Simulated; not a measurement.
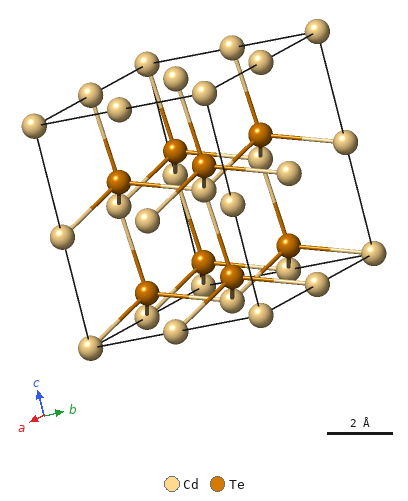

Starting frame of a dynamics run of a 16-atom cell of CdTe (built on the measured structure type). The picture is a ball-and-stick view of the reduced simulation cell, seen slightly off an axis. Bonds to atoms that aren't drawn are left out. Lengths and directions refer to the drawn axes.

These are results of an electronic-structure code, DFT, PBEsol, plane waves, PAW, not measurements.

The input:
```yaml
crystal:
  lattice:
    - [0.0, 6.5598024895, 6.5598024895]
    - [6.5598024895, 0.0, 6.5598024895]
    - [6.5598024895, 6.5598024895, 0.0]
  atoms:
    - { symbol: Cd, position: [0.0, 0.0, 0.0] }
    - { symbol: Te, position: [0.125, 0.125, 0.125] }
    - { symbol: Cd, position: [0.0, 0.0, 0.5] }
    - { symbol: Te, position: [0.125, 0.125, 0.625] }
    - { symbol: Cd, position: [0.0, 0.5, 0.0] }
    - { symbol: Te, position: [0.125, 0.625, 0.125] }
    - { symbol: Cd, position: [0.0, 0.5, 0.5] }
    - { symbol: Te, position: [0.125, 0.625, 0.625] }
    - { symbol: Cd, position: [0.5, 0.0, 0.0] }
    - { symbol: Te, position: [0.625, 0.125, 0.125] }
    - { symbol: Cd, position: [0.5, 0.0, 0.5] }
    - { symbol: Te, position: [0.625, 0.125, 0.625] }
    - { symbol: Cd, position: [0.5, 0.5, 0.0] }
    - { symbol: Te, position: [0.625, 0.625, 0.125] }
    - { symbol: Cd, position: [0.5, 0.5, 0.5] }
    - { symbol: Te, position: [0.625, 0.625, 0.625] }
kpoints:
  mp_grid: { grid: [2, 2, 2] }
hamiltonian:
  xc: pbesol
scf:
  occupations: { method: fermi_dirac, width: 0.02 }
md:
  ensemble: nvt_nose_hoover
  temperature: 200
  timestep: 1.5
  n_steps: 40
  initial_velocities: maxwell_boltzmann
  seed: 5346
```

Command:
```bash
dft run input.yaml --threads 4 --pin off --max-ram 3686MiB --backend cpu --events-out ev --progress --plain --runs-dir out
```

Q: What does the trajectory do?

A: The mean temperature in the second half is 88 K (standard deviation 25 K). That is still far from the set 200 K: the thermostat hasn't settled it within this run. The temperature is still falling (161 K in the second quarter, 65 K in the last), so the run isn't equilibrated. The potential energy still changes at the end, so equilibrium isn't shown. The potential energy in the second half lies on average 14.0 meV per atom above the first frame. Root-mean-square distances from the starting positions over the second half, with the common drift of all atoms taken out: Te 0.09 Å, Cd 0.06 Å. The run lasts only 60 fs, too short to tell vibration from diffusion. The conserved quantity stays between 0 and 0.0058 meV per atom of its start. A straight-line fit has a slope that amounts to +0.0069 meV per atom over 60 fs (under 0.1 % of the mean kinetic energy), its mean offset in the second half is under 0.1 %, and the ripple about the line is under 0.1 % of the kinetic energy's fluctuation. With a drift under 2 % and a ripple under 7 %, the integration is accurate.

Along the run (each row but the first and the last is the mean over the interval that it begins):

```tsv
time (fs)	potential energy (meV/atom)	T (K)
0.0	0.0	200
6.0	0.7	194
12.0	2.1	183
18.0	4.1	167
24.0	6.5	147
30.0	9.1	126
36.0	11.8	105
42.0	14.2	86
48.0	16.2	70
54.0	17.7	60
60.0	18.3	55
```

The paths of the atoms, magnified 3 times:

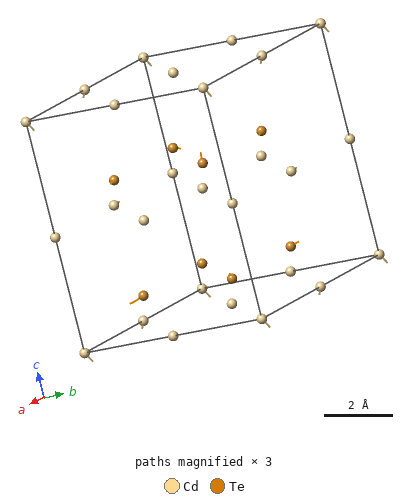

Run time: the PBEsol dynamics run behind this (16 atoms in its input) took 3.8 min (wall time) on 4 threads of Arm Neoverse V2, with a peak memory of 2.5 GiB. The host was shared, and the program was a development build.
